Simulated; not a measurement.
**A series of single points on NiSi**

System: NiSi (Pmc2₁, 8 atoms in the cell).
Method: DFT PBEsol, scalar-relativistic, plane waves, PAW, no spin polarisation.

The 5 runs differ only in the geometry, by a shift of atoms along one path in a fixed cell. The shift s is measured from run 3: Ni8 moves along the Cartesian direction (0.12, 0.00, −0.99), and Si1, Si2, Si3, Si4, Ni5, Ni6 and Ni7 with it in fixed proportion. The structure derives from an entry of the Crystallography Open Database.

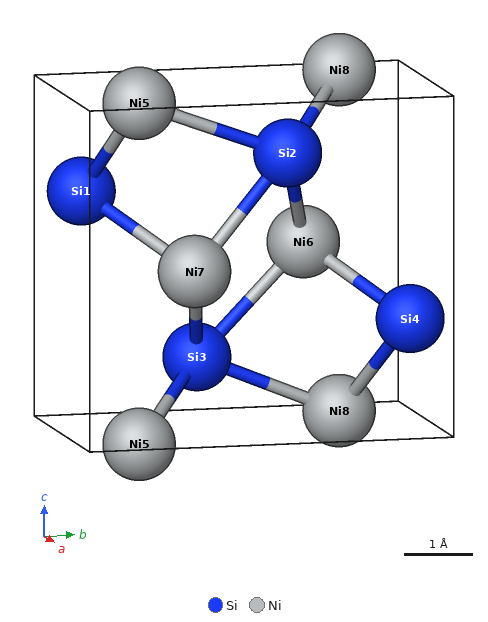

Figure 1. The structure of run 3 (ball-and-stick view of the cell of the calculation, set on other vectors, seen slightly off an axis; atoms are numbered from 1 in the order of the input). An atom can appear more than once, as a periodic image.

### Input of run 3
```yaml
crystal:
  lattice:
    - [5.0878283015, 0.0, 0.0]
    - [0.0, 3.3577715394, 0.0]
    - [0.0, 0.0, 5.527830097]
  atoms:
    - { symbol: Si, position: [0.3176661892, 0.75, 0.0912837592] }
    - { symbol: Si, position: [0.1748108514, 0.25, 0.581827219] }
    - { symbol: Si, position: [0.8176661892, 0.75, 0.4087162408] }
    - { symbol: Si, position: [0.6748108514, 0.25, 0.918172781] }
    - { symbol: Ni, position: [0.0111006113, 0.25, 0.1739201651] }
    - { symbol: Ni, position: [0.4924991515, 0.75, 0.7008525547] }
    - { symbol: Ni, position: [0.5111006113, 0.25, 0.3260798349] }
    - { symbol: Ni, position: [0.9924991515, 0.75, 0.7991474453] }
basis:
  ecutwfc: 420
kpoints:
  mp_grid: { grid: [8, 12, 8] }
hamiltonian:
  xc: pbesol
scf:
  occupations: { method: gaussian, width: 0.15 }
output:
  forces: true
  stress: true
  eigenvalues: true
```

Command:
```bash
dft run input.yaml --threads 2 --pin off --max-ram 5120MiB --backend cpu --events-out ev --progress --plain --runs-dir out
```

Lattice vectors (Å) and fractional positions of run 3:
```
   5.087828    0.000000    0.000000
   0.000000    3.357772    0.000000
   0.000000    0.000000    5.527830
Si  0.317666  0.750000  0.091284
Si  0.174811  0.250000  0.581827
Si  0.817666  0.750000  0.408716
Si  0.674811  0.250000  0.918173
Ni  0.011101  0.250000  0.173920
Ni  0.492499  0.750000  0.700853
Ni  0.511101  0.250000  0.326080
Ni  0.992499  0.750000  0.799147
```

Run 4 differs from it as follows:
```diff
-    - { symbol: Si, position: [0.3176661892, 0.75, 0.0912837592] }
-    - { symbol: Si, position: [0.1748108514, 0.25, 0.581827219] }
-    - { symbol: Si, position: [0.8176661892, 0.75, 0.4087162408] }
-    - { symbol: Si, position: [0.6748108514, 0.25, 0.918172781] }
-    - { symbol: Ni, position: [0.0111006113, 0.25, 0.1739201651] }
-    - { symbol: Ni, position: [0.4924991515, 0.75, 0.7008525547] }
-    - { symbol: Ni, position: [0.5111006113, 0.25, 0.3260798349] }
-    - { symbol: Ni, position: [0.9924991515, 0.75, 0.7991474453] }
+    - { symbol: Si, position: [0.3101432298, 0.75, 0.1007402995] }
+    - { symbol: Si, position: [0.167287892, 0.25, 0.5723706787] }
+    - { symbol: Si, position: [0.8101432298, 0.75, 0.3992597005] }
+    - { symbol: Si, position: [0.667287892, 0.25, 0.9276293213] }
+    - { symbol: Ni, position: [0.014700374, 0.25, 0.1469877756] }
+    - { symbol: Ni, position: [0.4960989142, 0.75, 0.7277849442] }
+    - { symbol: Ni, position: [0.514700374, 0.25, 0.3530122244] }
+    - { symbol: Ni, position: [0.9960989142, 0.75, 0.7722150558] }
```

### Results, with one run withheld

| run | shift s of Ni8 (Å) | free energy per atom, from the lowest run given (meV) | pressure (GPa) | force along the path (eV/Å) |
| --- | --- | --- | --- | --- |
| 1 | −0.3750 | 168.73 | 6.19 | 9.224 |
| 2 | −0.2250 | 34.77 | 1.63 | 4.903 |
| 3 | 0.0000 | 0.00 | 0.43 | −2.506 |
| 4 | 0.1500 | ? | ? | ? |
| 5 | 0.1875 | 127.77 | 4.81 | −8.240 |

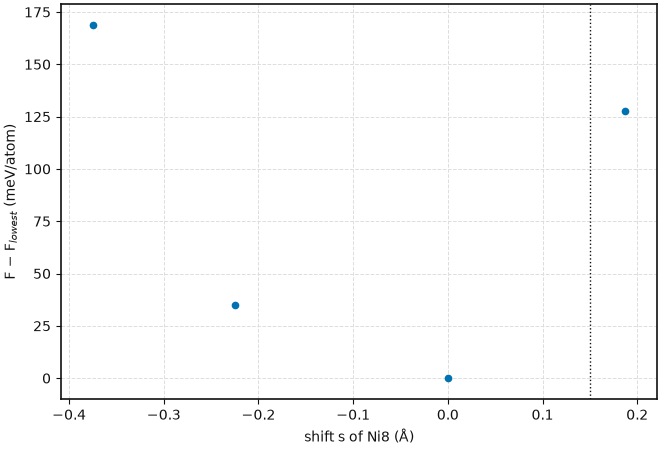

Figure 2. Free energy per atom of the runs given; the dotted line marks run 4.

Estimate the energy of run 4 from the others.

A quadratic polynomial in the coordinate, fitted to the 4 runs given, misses them by at most 0.68 meV per atom. With x = s + 0.1031, it reads F = −9.2178 − 111.18 x + 2002.2 x² (meV per atom). At run 4 it gives 90.90 meV per atom, and the run itself gives 91.59. The slope of the fit gives a force −dF/ds of −7.219 eV/Å along the path (summed over the atoms that move), and the printed forces give −7.185 eV/Å. The fit has its minimum at s = −0.0753 Å. The fit misses that run by 0.69 meV per atom.

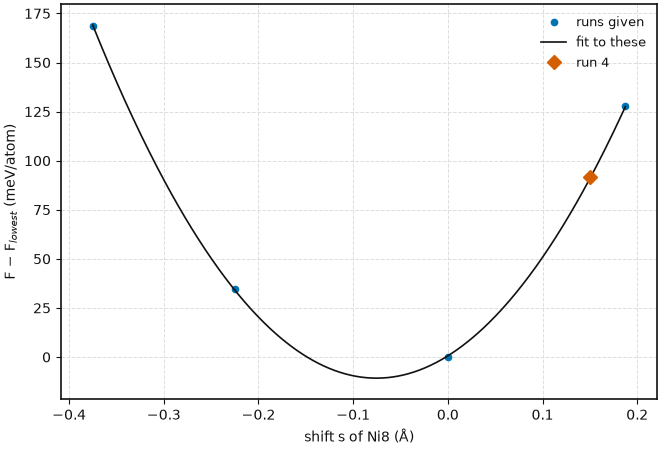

Figure 3. The fit and the withheld run.

### Output, shortened to warnings, some set-up lines, iterations and results (run 4)
```
Basis set: ecut = 420 eV, 1845 PW (Γ), exchange–correlation on 72×48×80 points (8 copies of the dense FFT grid, shifted against one another)
Symmetry: 4 space group operations
k-points: 175 of 768 (time reversal used)
Initial density: superposition of atomic densities (neutral atoms: chi_scale 0, normalization atom), corrected by the library's trained network
[...]
SCF iter   1: F=—  HF=-25709.799007 eV  |F-HF|=—  |Δ(HF+E_count)|=         —  Δρ=1.57e-2  dr2=1.21e-1  ethr=1.77e-3  ⟨swp⟩=7.1  Hψ=36004  notcnv=0
SCF iter   2: F=—  HF=-25709.779351 eV  |F-HF|=—  |Δ(HF+E_count)|=   1.97e-2  Δρ=3.86e-3  dr2=8.48e-3  ethr=1.37e-4  ⟨swp⟩=2.8  Hψ=18339  notcnv=0  defer=153
SCF iter   3: F=—  HF=-25709.778084 eV  |F-HF|=—  |Δ(HF+E_count)|=   1.27e-3  Δρ=1.20e-3  dr2=1.53e-3  ethr=9.63e-6  ⟨swp⟩=1.2  Hψ=9177  notcnv=0  defer=153
SCF iter   4: F=—  HF=-25709.777789 eV  |F-HF|=—  |Δ(HF+E_count)|=   2.95e-4  Δρ=2.89e-4  dr2=1.54e-4  ethr=1.74e-6  ⟨swp⟩=2.4  Hψ=13418  notcnv=0  defer=153
SCF iter   5: F=—  HF=-25709.777765 eV  |F-HF|=—  |Δ(HF+E_count)|=   2.39e-5  Δρ=5.87e-5  dr2=8.27e-6  ethr=1.75e-7  ⟨swp⟩=2.3  Hψ=13144  notcnv=0  defer=153
SCF iter   6: F=—  HF=-25709.777722 eV  |F-HF|=—  |Δ(HF+E_count)|=   4.32e-5  Δρ=3.15e-5  dr2=8.72e-7  ethr=9.40e-9  ⟨swp⟩=2.4  Hψ=13923  notcnv=0  defer=153
SCF iter   7: F=—  HF=-25709.777722 eV  |F-HF|=—  |Δ(HF+E_count)|=   4.91e-8  Δρ=2.03e-5  dr2=3.75e-7  ethr=1.14e-10  ⟨swp⟩=9.3  Hψ=42139  notcnv=0
SCF iter   8: F=-25709.777722 eV  HF=-25709.777722 eV  |F-HF|=1.16e-8  |Δ(HF+E_count)|=   3.32e-8  Δρ=5.05e-6  dr2=1.65e-8  ethr=1.14e-10  ⟨swp⟩=3.0  Hψ=34542  notcnv=0
SCF 1 converged in 8 iterations: F = -25709.777722 eV  dr2 = 1.65e-8
SCF converged after 8 iterations
Free energy (F): -25709.777722 eV
Harris-Foulkes:  -25709.777722 eV  (|F-HF|=1.16e-8)
Internal energy: -25709.754560 eV  (E = F + TS)
E sigma→0 (E₀):  -25709.766141 eV
Entropy (-TS):   -0.023162 eV (-2.895 meV/atom)
Fermi energy:    15.119340 eV
--- Per-component energies (eV) ---
  E_band       = -1274.448288
  E_kinetic    = 1318.679985
  E_local      = -17738.379363  (includes V_loc(G=0)·N_el)
  E_nonlocal   = 2641.924750
  E_hartree    = 7623.497183
  E_xc         = -569.019372
  E_vxc        = -640.967795  (∫ρ·V_xc dr)
  E_paw        = -8374.217109  (= ΣΔE_a)
  E_vpaw       = -2102.699193  (= ΣTr[D̂ρ^β])
  E_aug_tail   = 0.002003  (compensation charges beyond the density's cutoff)
  E_ewald      = -10613.158035
  E_core_change = 0.915398  (= ΣΔE_core)
  E_smearing   = -0.023162  (= −TS)
  E_closure    = -0.000000  (closes the sum)
  Σ components = -25709.777722   (vs F -25709.777722, Δ=0.00e0)
--- Forces (eV/Å), atoms counted from 1 ---
  atom   1  Si     0.37313560     0.00000000    -0.11929719
  atom   2  Si     0.03933907    -0.00000000     0.23680377
  atom   3  Si     0.37313560     0.00000000     0.11929719
  atom   4  Si     0.03933907    -0.00000000    -0.23680377
  atom   5  Ni    -0.02071367    -0.00000000     1.58469641
  atom   6  Ni    -0.39174873     0.00000000    -1.75326411
  atom   7  Ni    -0.02071367    -0.00000000    -1.58469641
  atom   8  Ni    -0.39174873    -0.00000000     1.75326411
  max |Σ_I F_I| component: 2.45e-5 eV/Å
--- Stress (GPa, compression-positive) ---
        5.666087      -0.000000      -0.000000
       -0.000000       5.276336      -0.000000
       -0.000000      -0.000000      -0.210040
  P = ⅓ Tr σ = 3.5775 GPa (35.775 kbar)
```

Notes: The run has no spin polarisation, so a magnetic state may lie lower.

Cost: 5 timed runs behind this (PBEsol single point; inputs of 8 atoms) needed 32 to 64 s of wall time each (median 59 s), on 2 threads of Intel Xeon Platinum 8375C (Ice Lake). The hosts were shared with other jobs. The program was a development build.
